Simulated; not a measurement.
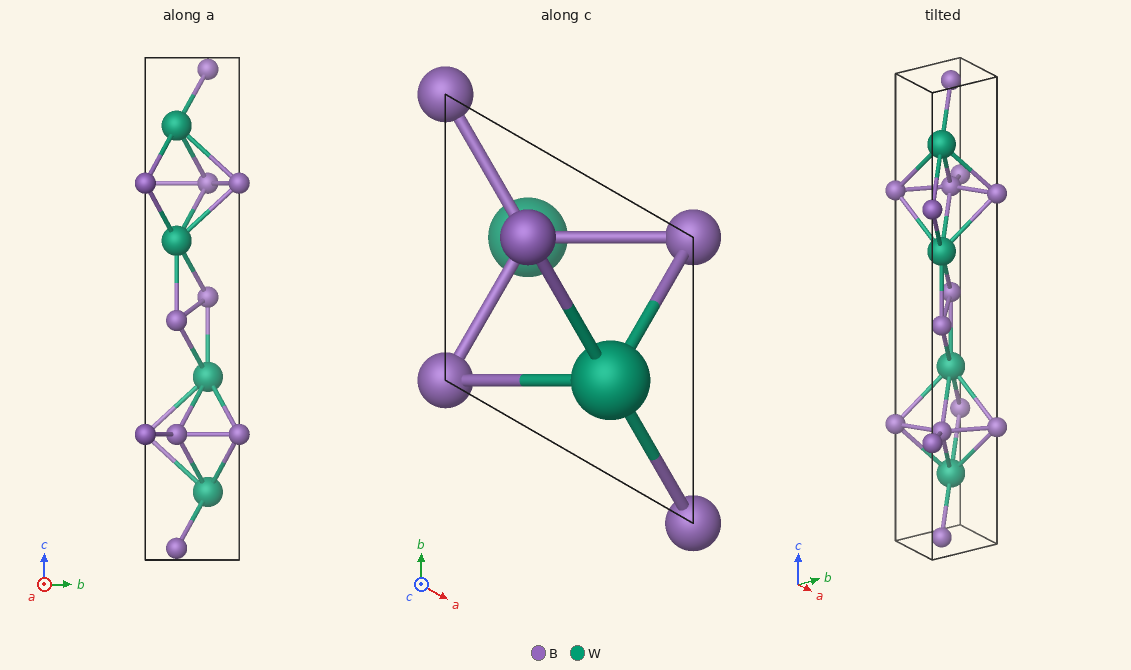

Drawn in the ball-and-stick manner and seen along the a axis, along the c axis and slightly off an axis. Atoms at the boundary of the conventional unit cell (the box) are drawn once for each face, edge or corner they touch.

Cell dimensions are a = 3.01 Å, b = 3.01 Å, c = 13.96 Å, α = 90.00°, β = 90.00°, γ = 120.00°.

**What composition does the cell have?**

B2W. The cell holds 8 B, 4 W, counting shared atoms by their share.

**Give the space group.**

P6_3/mmc (No. 194), with B on 4f, B on 2b, B on 2d and W on 4f.

**What kind of network do the bonds form?**

The bonds build a three-dimensional framework.

It goes back to a structure listed in the Materials Project. The geometry was optimised with DFT r2SCAN, scalar-relativistic, plane waves, PAW.

Timing: the r2SCAN cell relaxation behind this (12 atoms in its input) took 2.3 min (wall time) on one thread of Intel Xeon Platinum 8488C (Sapphire Rapids), with a peak memory of 0.87 GiB. The host was shared, so the time is rough. The program was a development build.
